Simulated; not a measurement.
HfS3 (slab)

```
CELL_PARAMETERS angstrom
3.58126 0.00000 0.00000
0.00000 5.06957 0.00000
0.00000 0.00000 37.79791
ATOMIC_POSITIONS crystal
S 0.25000 0.63037 0.42228
S 0.25000 0.21636 0.42228
Hf 0.75000 0.42337 0.46345
S 0.75000 0.92337 0.48728
S 0.25000 0.42338 0.51272
Hf 0.25000 0.92338 0.53655
S 0.75000 0.13039 0.57772
S 0.75000 0.71638 0.57772
```

The calculation used DFT PBE+D3(BJ), scalar-relativistic, plane waves, PAW.

Predict the valence pseudo-density and electron localisation function between the atoms.

Answer. Hf–S (2.58 Å): ρ is about 0.43 e/Å³ halfway; the ELF peaks at about 0.90 in the valence shell of S, 0.8 Å from its nucleus, and is about 0.45 at the midpoint.

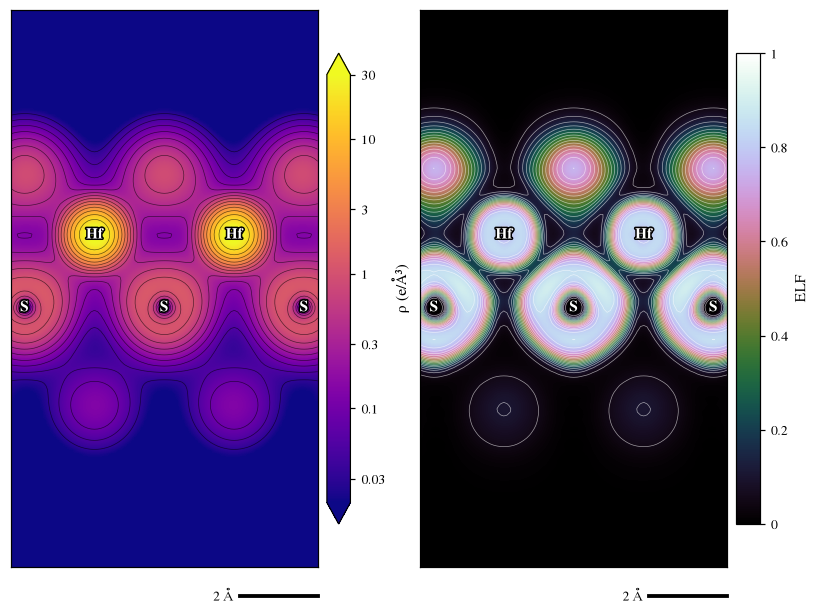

Computed valence pseudo-density and electron localisation function on the (010) plane of the calculation cell, a cut from vacuum to vacuum, in this order. 

Core electrons are frozen (PAW), and the valence fields are smoothed inside the atomic spheres.

Cost: the PBE+D3(BJ) single point behind this (8 atoms in its input) took 83 s of wall time on 2 threads of Intel Xeon Platinum 8488C (Sapphire Rapids), with a peak memory of 1.5 GiB. The host was shared with other jobs. The program was a development build.
